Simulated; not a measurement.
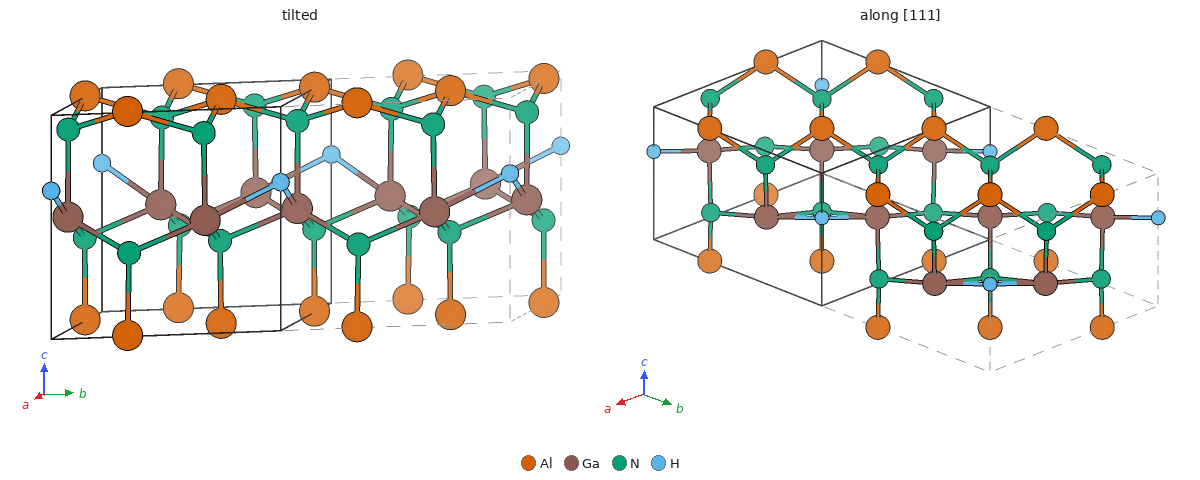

Ball-and-stick representation of a periodic structure, projected slightly off an axis and along [111]. Shown are 1×2×1 repeats of the simulation cell, one of them outlined in solid lines. Cell: a = 5.494 Å, b = 5.494 Å, c = 5.143 Å, α = 90.00°, β = 90.00°, γ = 120.00°.

Caption:

The stoichiometry is Al3Ga3HN6. Within 0.01 Å the space group is P31m (No. 157), primitive hexagonal. There are 13 atoms in the cell: 3 Al, 3 Ga, 1 H, 6 N. About every Al there are four N in a tetrahedral arrangement at about 1.9 Å. Each Ga has four N and one H (about 1.9 to 2.0 Å to N, 2.0 Å to H). H is coordinated by three Ga in a trigonal pyramidal arrangement at about 2.0 Å. The bonds build a three-dimensional framework.

It goes back to a structure listed in the Materials Project, repeated into a supercell with a point defect put in. The atoms were relaxed in a fixed cell with DFT PBE, scalar-relativistic, plane waves, PAW.

Cost: the PBE relaxation behind this (13 atoms in its input) needed 6.6 s on 4 threads of Intel Xeon at 2.6 GHz (Ice Lake), with a peak memory of 0.6 GiB. The host was shared, so the time is rough. The program was a development build.
